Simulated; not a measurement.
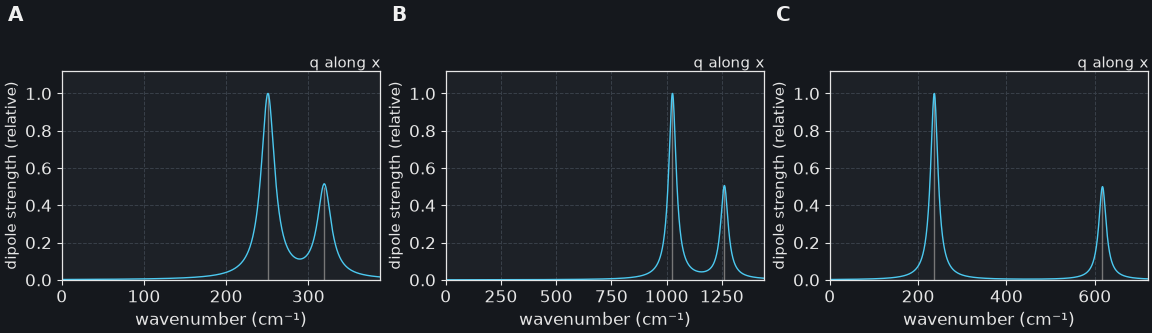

Each panel shows the polar optical modes, transverse and longitudinal, approaching the zone centre along x for one of these solids: BN, F-43m (No. 216), 6.0 Å³/atom; HfO₂, Fm-3m (No. 225), 10.8 Å³/atom; ZnS, F-43m (No. 216), 20.6 Å³/atom.

Calculation: optical phonons of an insulator on the approach to the zone centre along x, y and z with the field of polar modes, imaginary frequencies are negative; plane waves with PAW datasets. Level: PBE, no spin polarisation.

**Match the panels to the solids.**

A is ZnS (strongest line at 250.9, highest clear line at 319.5 cm⁻¹); B is BN (strongest line at 1026.5, highest clear line at 1261.6 cm⁻¹); C is HfO₂ (strongest line at 236.7, highest clear line at 617.5 cm⁻¹).

Run times: 3 timed runs behind this (PBE phonon) took 13 to 32 s of wall time each, on one thread of various AMD EPYC and Intel Xeon processors. The hosts were shared, so the times are rough. The program was a development build.
